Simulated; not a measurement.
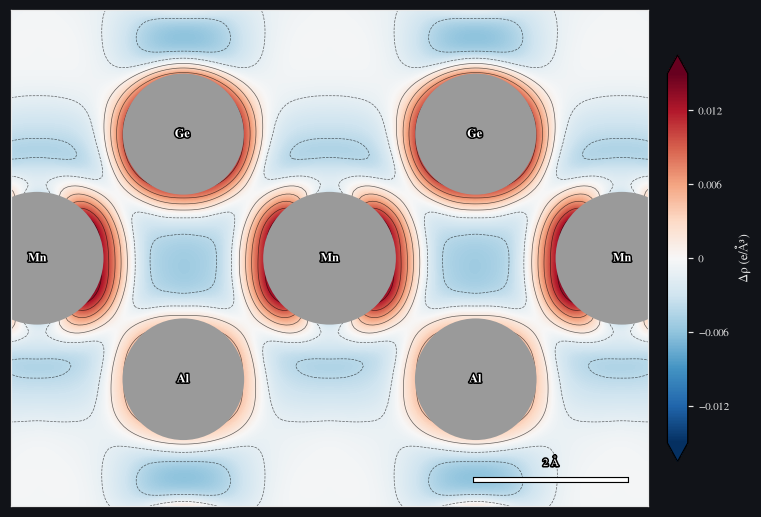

MnAlGe: difference of two self-consistent densities at the same geometry, ρ(LDA) − ρ(PBE), on the (010) plane of the conventional cell. Grey discs cover the cores, where the PAW densities can't be compared. Cores are masked to 0.9 Å (Mn), 0.8 Å (Al) and 0.8 Å (Ge).

Space group P4/nmm; not relaxed (largest force 0.9 eV/Å); spin-polarised.

Both runs: unnamed code, scalar-relativistic, plane waves and PAW, same cutoff, k-points and PAW files (made with PBE).

```yaml
crystal:
  lattice:
    - [3.91400, 0.00000, 0.00000]
    - [0.00000, 3.91400, 0.00000]
    - [0.00000, 0.00000, 5.93300]
  atoms:
    - { symbol: Mn, position: [0.00000, 0.00000, 0.00000] }
    - { symbol: Mn, position: [0.50000, 0.50000, 0.00000] }
    - { symbol: Al, position: [0.50000, 0.00000, 0.72700] }
    - { symbol: Al, position: [0.00000, 0.50000, 0.27300] }
    - { symbol: Ge, position: [0.50000, 0.00000, 0.28000] }
    - { symbol: Ge, position: [0.00000, 0.50000, 0.72000] }
```

**What differs between the two levels of theory?**

Against PBE, and outside the masked cores, the largest gain lies at the edge of the masked core of Mn, and the largest loss, 0.006 e/Å³, lies 1.3 Å from a germanium nucleus and 1.3 Å from an aluminium one. Bader charges are Mn −0.36, Al +1.36 and Ge −0.99 e with PBE and Mn −0.38, Al +1.28 and Ge −0.90 e with LDA. Among metals such charges hang on how the charge between the atoms is shared out. At this volume the pressure is −1 GPa with PBE and −9 GPa with LDA. The integrated |spin density| goes from 4.0 to 3.8 μB in the cell of the calculation, and part of the map comes from this change.

Run times: 110 s (LDA) and 110 s (base cell), on 2 threads of Arm Neoverse N1, on a shared host.
